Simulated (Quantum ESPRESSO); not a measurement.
# Geometry relaxation of Ti2O (part 2 of 2)

Ti2O (P-1, 3 atoms in the cell); Kohn-Sham DFT of a periodic cell, PBEsol, GBRV 1.5 PBEsol, no spin polarisation (Quantum ESPRESSO 7.5); cutoff 612.26 eV, 8×8×5 k-mesh, fermi-dirac of 0.05 eV. The structure derives from an entry of the Crystallography Open Database.

Geometry of the input (Å; fractional positions):
```
2.9194  0.0292  0.0000
-1.4344  2.5137  0.0000
0.0000  0.0000  4.7130
Ti 0.3333  0.6667  0.7213
Ti 0.6667  0.3333  0.2787
O  0.0000  0.0000  0.0000
```

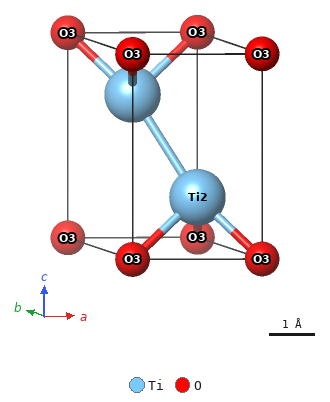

Fig. 1: The geometry at step 2 of the log (ball-and-stick view of the cell of the calculation, seen at an oblique angle; atoms are numbered from 1 in the order of the input).

### Log, continued
```
     iteration #  1     ecut=    45.00 Ry     beta= 0.50
     Davidson diagonalization with overlap
     ethr =  1.00E-06,  avg # of iterations =  7.2

     negative rho (up, down):  1.318E-03 0.000E+00

     total energy              =    -270.78986916 Ry
     estimated scf accuracy    <       0.00677469 Ry

     iteration #  2     ecut=    45.00 Ry     beta= 0.50
     Davidson diagonalization with overlap
     ethr =  2.26E-05,  avg # of iterations =  2.4

     negative rho (up, down):  1.317E-03 0.000E+00

     total energy              =    -270.79154247 Ry
     estimated scf accuracy    <       0.00450367 Ry

     iteration #  3     ecut=    45.00 Ry     beta= 0.50
     Davidson diagonalization with overlap
     ethr =  1.50E-05,  avg # of iterations =  2.1

     negative rho (up, down):  1.323E-03 0.000E+00

     total energy              =    -270.79243699 Ry
     estimated scf accuracy    <       0.00014409 Ry

     iteration #  4     ecut=    45.00 Ry     beta= 0.50
     Davidson diagonalization with overlap
     ethr =  4.80E-07,  avg # of iterations =  2.1

     negative rho (up, down):  1.326E-03 0.000E+00

     total energy              =    -270.79246231 Ry
     estimated scf accuracy    <       0.00000591 Ry

     iteration #  5     ecut=    45.00 Ry     beta= 0.50
     Davidson diagonalization with overlap
     ethr =  1.97E-08,  avg # of iterations =  3.1

     negative rho (up, down):  1.326E-03 0.000E+00

     total energy              =    -270.79246289 Ry
     estimated scf accuracy    <       0.00000109 Ry

     iteration #  6     ecut=    45.00 Ry     beta= 0.50
     Davidson diagonalization with overlap
     ethr =  3.65E-09,  avg # of iterations =  3.0

     negative rho (up, down):  1.327E-03 0.000E+00

     total energy              =    -270.79246319 Ry
     estimated scf accuracy    <       0.00000055 Ry

     iteration #  7     ecut=    45.00 Ry     beta= 0.50
     Davidson diagonalization with overlap
     ethr =  1.82E-09,  avg # of iterations =  2.0

     negative rho (up, down):  1.327E-03 0.000E+00

     total energy              =    -270.79246323 Ry
     estimated scf accuracy    <       0.00000003 Ry

     iteration #  8     ecut=    45.00 Ry     beta= 0.50
     Davidson diagonalization with overlap
     ethr =  1.11E-10,  avg # of iterations =  3.8

     negative rho (up, down):  1.327E-03 0.000E+00

     total energy              =    -270.79246325 Ry
     estimated scf accuracy    <          4.5E-09 Ry

     iteration #  9     ecut=    45.00 Ry     beta= 0.50
     Davidson diagonalization with overlap
     ethr =  1.49E-11,  avg # of iterations =  2.5

     negative rho (up, down):  1.327E-03 0.000E+00

     total energy              =    -270.79246325 Ry
     estimated scf accuracy    <          8.5E-10 Ry

     iteration # 10     ecut=    45.00 Ry     beta= 0.50
     Davidson diagonalization with overlap
     ethr =  2.84E-12,  avg # of iterations =  2.3

     negative rho (up, down):  1.327E-03 0.000E+00

     End of self-consistent calculation

     Number of k-points >= 100: set verbosity='high' to print the bands.

     the Fermi energy is    15.9903 ev

!    total energy              =    -270.79246325 Ry
     estimated scf accuracy    <          2.0E-11 Ry
     smearing contrib. (-TS)   =      -0.00047803 Ry
     internal energy E=F+TS    =    -270.79198522 Ry

     The total energy is F=E-TS. E is the sum of the following terms:
     one-electron contribution =     -70.08857768 Ry
     hartree contribution      =      50.48740287 Ry
     xc contribution           =     -43.22506616 Ry
     ewald contribution        =    -207.96574425 Ry

     convergence has been achieved in  10 iterations

     negative rho (up, down):  1.327E-03 0.000E+00

     Forces acting on atoms (cartesian axes, Ry/au):

     atom    1 type  1   force =    -0.00048349   -0.00001706    0.00468826
     atom    2 type  1   force =     0.00048349    0.00001706   -0.00468826
     atom    3 type  2   force =     0.00000000    0.00000000    0.00000000

     Total force =     0.006665     Total SCF correction =     0.000033

     Computing stress (Cartesian axis) and pressure

     negative rho (up, down):  1.327E-03 0.000E+00
          total   stress  (Ry/bohr**3)                   (kbar)     P=       52.09
   0.00037323  -0.00020166  -0.00006721           54.90      -29.66       -9.89
  -0.00020166   0.00037079   0.00000117          -29.66       54.55        0.17
  -0.00006721   0.00000117   0.00031833           -9.89        0.17       46.83

     Energy error            =      1.8E-03 Ry
     Gradient error          =      4.7E-03 Ry/Bohr

     number of scf cycles    =   3
     number of bfgs steps    =   2

     energy             old  =    -270.7906404735 Ry
     energy             new  =    -270.7924632479 Ry

     CASE: energy            _new < energy            _old

     new trust radius        =       0.0114048523 bohr
     new conv_thr            =            7.0E-11 Ry

ATOMIC_POSITIONS (alat)
Ti               0.0049753717        0.5773327468        1.1859644691
Ti               0.5036594506        0.2936491078        0.4283276326
O                0.0000000000        0.0000000000        0.0000000000

     NEW-OLD atomic charge density approx. for the potential

     Check: negative core charge=   -0.000016

     negative rho (up, down):  1.265E-03 0.000E+00

     Self-consistent Calculation

     iteration #  1     ecut=    45.00 Ry     beta= 0.50
     Davidson diagonalization with overlap
     ethr =  1.00E-06,  avg # of iterations =  4.3

     negative rho (up, down):  1.266E-03 0.000E+00

     total energy              =    -270.79242275 Ry
     estimated scf accuracy    <       0.00026889 Ry

     iteration #  2     ecut=    45.00 Ry     beta= 0.50
     Davidson diagonalization with overlap
     ethr =  8.96E-07,  avg # of iterations =  2.3

     negative rho (up, down):  1.266E-03 0.000E+00

     total energy              =    -270.79248848 Ry
     estimated scf accuracy    <       0.00015715 Ry

     iteration #  3     ecut=    45.00 Ry     beta= 0.50
     Davidson diagonalization with overlap
     ethr =  5.24E-07,  avg # of iterations =  2.0

     negative rho (up, down):  1.268E-03 0.000E+00

     total energy              =    -270.79252094 Ry
     estimated scf accuracy    <       0.00000638 Ry

     iteration #  4     ecut=    45.00 Ry     beta= 0.50
     Davidson diagonalization with overlap
     ethr =  2.13E-08,  avg # of iterations =  2.0

     negative rho (up, down):  1.269E-03 0.000E+00

     total energy              =    -270.79252202 Ry
     estimated scf accuracy    <       0.00000023 Ry

     iteration #  5     ecut=    45.00 Ry     beta= 0.50
     Davidson diagonalization with overlap
     ethr =  7.50E-10,  avg # of iterations =  3.0

     negative rho (up, down):  1.269E-03 0.000E+00

     total energy              =    -270.79252205 Ry
     estimated scf accuracy    <       0.00000004 Ry

     iteration #  6     ecut=    45.00 Ry     beta= 0.50
     Davidson diagonalization with overlap
     ethr =  1.30E-10,  avg # of iterations =  2.7

     negative rho (up, down):  1.269E-03 0.000E+00

     total energy              =    -270.79252205 Ry
     estimated scf accuracy    <       0.00000001 Ry

     iteration #  7     ecut=    45.00 Ry     beta= 0.50
     Davidson diagonalization with overlap
     ethr =  4.41E-11,  avg # of iterations =  2.0

     negative rho (up, down):  1.269E-03 0.000E+00

     total energy              =    -270.79252206 Ry
     estimated scf accuracy    <          3.7E-10 Ry

     iteration #  8     ecut=    45.00 Ry     beta= 0.50
     Davidson diagonalization with overlap
     ethr =  1.23E-12,  avg # of iterations =  4.0

     negative rho (up, down):  1.269E-03 0.000E+00

     total energy              =    -270.79252206 Ry
     estimated scf accuracy    <          1.2E-10 Ry

     iteration #  9     ecut=    45.00 Ry     beta= 0.50
     Davidson diagonalization with overlap
     ethr =  4.11E-13,  avg # of iterations =  2.6

     negative rho (up, down):  1.269E-03 0.000E+00

     End of self-consistent calculation

     Number of k-points >= 100: set verbosity='high' to print the bands.

     the Fermi energy is    15.9943 ev

!    total energy              =    -270.79252206 Ry
     estimated scf accuracy    <          2.4E-11 Ry
     smearing contrib. (-TS)   =      -0.00051668 Ry
     internal energy E=F+TS    =    -270.79200538 Ry

     The total energy is F=E-TS. E is the sum of the following terms:
     one-electron contribution =     -70.44406237 Ry
     hartree contribution      =      50.65749792 Ry
     xc contribution           =     -43.22780490 Ry
     ewald contribution        =    -207.77763603 Ry

     convergence has been achieved in   9 iterations

     negative rho (up, down):  1.269E-03 0.000E+00

     Forces acting on atoms (cartesian axes, Ry/au):

     atom    1 type  1   force =    -0.00031703   -0.00002209    0.00045119
     atom    2 type  1   force =     0.00031703    0.00002209   -0.00045119
     atom    3 type  2   force =     0.00000000    0.00000000    0.00000000

     Total force =     0.000780     Total SCF correction =     0.000011

     Computing stress (Cartesian axis) and pressure

     negative rho (up, down):  1.269E-03 0.000E+00
          total   stress  (Ry/bohr**3)                   (kbar)     P=       53.58
   0.00039779  -0.00020211  -0.00006992           58.52      -29.73      -10.28
  -0.00020211   0.00039511   0.00000122          -29.73       58.12        0.18
  -0.00006992   0.00000122   0.00029970          -10.28        0.18       44.09

     Energy error            =      5.9E-05 Ry
     Gradient error          =      4.5E-04 Ry/Bohr

     number of scf cycles    =   4
     number of bfgs steps    =   3

     energy             old  =    -270.7924632479 Ry
     energy             new  =    -270.7925220562 Ry

     CASE: energy            _new < energy            _old

     new trust radius        =       0.0013150615 bohr
     new conv_thr            =            6.8E-12 Ry

ATOMIC_POSITIONS (alat)
Ti               0.0049049734        0.5773282911        1.1861921516
Ti               0.5037298489        0.2936535635        0.4280999501
O                0.0000000000        0.0000000000        0.0000000000

     NEW-OLD atomic charge density approx. for the potential

     Check: negative core charge=   -0.000016

     negative rho (up, down):  1.260E-03 0.000E+00

     Self-consistent Calculation

     iteration #  1     ecut=    45.00 Ry     beta= 0.50
     Davidson diagonalization with overlap
     ethr =  1.00E-06,  avg # of iterations =  2.0

     Threshold (ethr) on eigenvalues was too large:
     Diagonalizing with lowered threshold

     Davidson diagonalization with overlap
     ethr =  9.33E-09,  avg # of iterations =  2.5

     negative rho (up, down):  1.260E-03 0.000E+00

     total energy              =    -270.79252158 Ry
     estimated scf accuracy    <       0.00000338 Ry

     iteration #  2     ecut=    45.00 Ry     beta= 0.50
     Davidson diagonalization with overlap
     ethr =  1.13E-08,  avg # of iterations =  2.3

     negative rho (up, down):  1.260E-03 0.000E+00

     total energy              =    -270.79252241 Ry
     estimated scf accuracy    <       0.00000204 Ry

     iteration #  3     ecut=    45.00 Ry     beta= 0.50
     Davidson diagonalization with overlap
     ethr =  6.80E-09,  avg # of iterations =  2.0

     negative rho (up, down):  1.260E-03 0.000E+00

     total energy              =    -270.79252282 Ry
     estimated scf accuracy    <       0.00000008 Ry

     iteration #  4     ecut=    45.00 Ry     beta= 0.50
     Davidson diagonalization with overlap
     ethr =  2.52E-10,  avg # of iterations =  2.0

     negative rho (up, down):  1.260E-03 0.000E+00

     total energy              =    -270.79252284 Ry
     estimated scf accuracy    <          3.0E-09 Ry

     iteration #  5     ecut=    45.00 Ry     beta= 0.50
     Davidson diagonalization with overlap
     ethr =  1.00E-11,  avg # of iterations =  2.9

     negative rho (up, down):  1.260E-03 0.000E+00

     total energy              =    -270.79252284 Ry
     estimated scf accuracy    <          4.6E-10 Ry

     iteration #  6     ecut=    45.00 Ry     beta= 0.50
     Davidson diagonalization with overlap
     ethr =  1.52E-12,  avg # of iterations =  2.7

     negative rho (up, down):  1.260E-03 0.000E+00

     total energy              =    -270.79252284 Ry
     estimated scf accuracy    <          1.4E-10 Ry

     iteration #  7     ecut=    45.00 Ry     beta= 0.50
     Davidson diagonalization with overlap
     ethr =  4.52E-13,  avg # of iterations =  2.0

     negative rho (up, down):  1.260E-03 0.000E+00

     End of self-consistent calculation

     Number of k-points >= 100: set verbosity='high' to print the bands.

     the Fermi energy is    15.9947 ev

!    total energy              =    -270.79252284 Ry
     estimated scf accuracy    <          3.6E-12 Ry
     smearing contrib. (-TS)   =      -0.00052108 Ry
     internal energy E=F+TS    =    -270.79200176 Ry

     The total energy is F=E-TS. E is the sum of the following terms:
     one-electron contribution =     -70.48435529 Ry
     hartree contribution      =      50.67678773 Ry
     xc contribution           =     -43.22811790 Ry
     ewald contribution        =    -207.75631630 Ry

     convergence has been achieved in   7 iterations

     negative rho (up, down):  1.260E-03 0.000E+00

     Forces acting on atoms (cartesian axes, Ry/au):

     atom    1 type  1   force =    -0.00026423   -0.00002202   -0.00000913
     atom    2 type  1   force =     0.00026423    0.00002202    0.00000913
     atom    3 type  2   force =     0.00000000    0.00000000    0.00000000

     Total force =     0.000375     Total SCF correction =     0.000009

     Computing stress (Cartesian axis) and pressure

     negative rho (up, down):  1.260E-03 0.000E+00
          total   stress  (Ry/bohr**3)                   (kbar)     P=       53.74
   0.00040051  -0.00020205  -0.00007049           58.92      -29.72      -10.37
  -0.00020205   0.00039779   0.00000124          -29.72       58.52        0.18
  -0.00007049   0.00000124   0.00029762          -10.37        0.18       43.78

     Energy error            =      7.8E-07 Ry
     Gradient error          =      2.6E-04 Ry/Bohr

     bfgs converged in   5 scf cycles and   4 bfgs steps
     (criteria: energy <  1.0E-05 Ry, force <  4.0E-04 Ry/Bohr)

     End of BFGS Geometry Optimization

     Final energy             =    -270.7925228363 Ry

     File ./tmp/pwscf.bfgs deleted, as requested
Begin final coordinates

ATOMIC_POSITIONS (alat)
Ti               0.0049049734        0.5773282911        1.1861921516
Ti               0.5037298489        0.2936535635        0.4280999501
O                0.0000000000        0.0000000000        0.0000000000
End final coordinates

=------------------------------------------------------------------------------=
   JOB DONE.
=------------------------------------------------------------------------------=
```

### Trajectory as extended XYZ (Å, eV, eV/Å), 5 frames, from step=0 to step=4
```
3
Lattice="2.9194 0.0292 0.0000 -1.4344 2.5137 0.0000 0.0000 0.0000 4.7130" Properties=species:S:1:pos:R:3:forces:R:3 step=0 energy=-3684.23884
Ti    0.0169    1.6855    3.3993   -0.0372   0.0012   1.3227
Ti    1.4681    0.8574    1.3137    0.0372  -0.0012  -1.3227
O     0.0000    0.0000    0.0000    0.0000   0.0000   0.0000
3
Lattice="2.9194 0.0292 0.0000 -1.4344 2.5137 0.0000 0.0000 0.0000 4.7130" Properties=species:S:1:pos:R:3:forces:R:3 step=1 energy=-3684.29435
Ti    0.0161    1.6855    3.4265   -0.0275   0.0004   0.7212
Ti    1.4689    0.8573    1.2865    0.0275  -0.0004  -0.7212
O     0.0000    0.0000    0.0000    0.0000   0.0000   0.0000
3
Lattice="2.9194 0.0292 0.0000 -1.4344 2.5137 0.0000 0.0000 0.0000 4.7130" Properties=species:S:1:pos:R:3:forces:R:3 step=2 energy=-3684.31916
Ti    0.0149    1.6856    3.4565   -0.0124  -0.0004   0.1205
Ti    1.4700    0.8573    1.2565    0.0124   0.0004  -0.1205
O     0.0000    0.0000    0.0000    0.0000   0.0000   0.0000
3
Lattice="2.9194 0.0292 0.0000 -1.4344 2.5137 0.0000 0.0000 0.0000 4.7130" Properties=species:S:1:pos:R:3:forces:R:3 step=3 energy=-3684.31995
Ti    0.0145    1.6855    3.4625   -0.0082  -0.0006   0.0116
Ti    1.4705    0.8573    1.2505    0.0082   0.0006  -0.0116
O     0.0000    0.0000    0.0000    0.0000   0.0000   0.0000
3
Lattice="2.9194 0.0292 0.0000 -1.4344 2.5137 0.0000 0.0000 0.0000 4.7130" Properties=species:S:1:pos:R:3:forces:R:3 step=4 energy=-3684.31997
Ti    0.0143    1.6855    3.4631   -0.0068  -0.0006  -0.0002
Ti    1.4707    0.8573    1.2499    0.0068   0.0006   0.0002
O     0.0000    0.0000    0.0000    0.0000   0.0000   0.0000
```

### Key numbers

```json
{"quantity": "outcome", "value": "converged"}
{"quantity": "space group (tolerance 0.01 Å)", "value": "P-1 (2)"}
{"quantity": "electrons treated", "value": "30"}
{"quantity": "free energy", "value": "−3684.3200 eV"}
{"quantity": "Fermi energy", "value": "15.995 eV"}
{"quantity": "gap on the k-point mesh", "value": "none (metallic)"}
{"quantity": "pressure", "value": "5.37 GPa"}
{"quantity": "final volume", "value": "34.78 Å³"}
{"quantity": "largest force (length of the vector) at the end", "value": "0.007 eV/Å"}
{"quantity": "final cell", "value": "a = 2.920 Å, b = 2.894 Å, c = 4.713 Å, α = 90.00°, β = 90.00°, γ = 119.14°"}
{"quantity": "hardware", "value": "2 threads of Arm Neoverse V2, 24 GiB of memory available, shared host"}
{"quantity": "wall time", "value": "2.2 min (CPU time 4.3 min)"}
{"quantity": "peak memory", "value": "0.28 GiB"}
```

### Remarks

Notes on the run: negative rho. The cell is under a pressure of 5.4 GPa at this level, so it is not at its volume of zero pressure.
